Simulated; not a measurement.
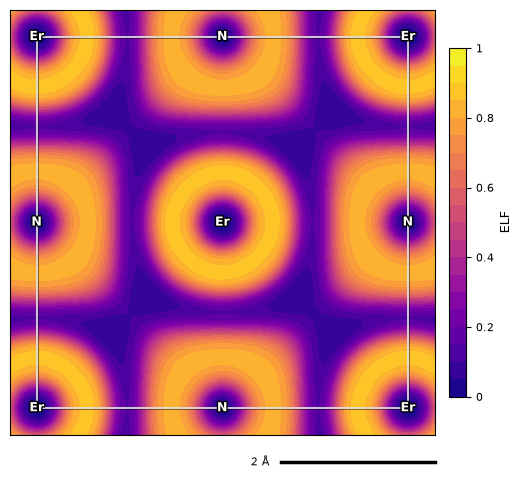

*ErN. ELF on the (010) plane of the conventional cell.*

Space group Fm-3m; computed without spin polarisation; no Hubbard U on the f states and no spin–orbit coupling.

All numbers below come from DFT PBE, scalar-relativistic, plane waves, PAW; 4f electrons in the core of a trivalent norm-conserving potential.

Core electrons are replaced by pseudopotentials, and the valence fields are smoothed inside the atomic spheres.

Input file:

```
crystal:
  lattice:
    - [0.0, 2.42405009, 2.42405009]
    - [2.42405009, 0.0, 2.42405009]
    - [2.42405009, 2.42405009, 0.0]
  atoms:
    - { symbol: Er, position: [0.0, 0.0, 0.0] }
    - { symbol: "N", position: [0.5, 0.5, 0.5] }
basis:
  ecutwfc: 770
kpoints:
  mp_grid: { grid: [12, 12, 12] }
hamiltonian:
  xc: pbe
  pseudopotentials:
    kind: paw
    paw: { Er: "pseudopotentials/pbe/nc/lanthanide_3plus/Er.nc.paw" }
scf:
  occupations: { method: gaussian, width: 0.01 }
output:
  forces: true
  stress: true
  eigenvalues: true
  write_density: true
  write_potential: true
  elf: true
  volumetric_format: npy
relax:
  adjacent_minimum: "off"
  f_tol: 0.01
  max_steps: 80
  cell: { stress_tol: 0.05 }
```

Launched as:

```sh
dft run input.yaml --threads 1 --pin off --max-ram 2816MiB --backend cpu --events-out ev --progress --plain --runs-dir out
```

Below, planes, directions and counts refer to the conventional cell (a = 4.83 Å, b = 4.83 Å, c = 4.83 Å, α = 90.00°, β = 90.00°, γ = 90.00°).

The fields are those of the run's last geometry, not of the input's.

Q: What does the map show?

A:
- Atoms in the plane: Er and N.
- Er–N (2.42 Å): the ELF peaks at about 0.80 in the valence shell of N, 0.7 Å from its nucleus, and drops to about 0.15 between the two atoms; no shared electron pair shows on this line.
- The features right at Er lie inside the core regions, where the map follows smoothed inner orbitals and isn't to be read closely.

The PBE cell relaxation behind this (2 atoms in its input) needed 14 s (wall time) on one thread of Arm Neoverse V2, with a peak memory of 0.34 GiB. The host was shared with other jobs. The program was a development build.
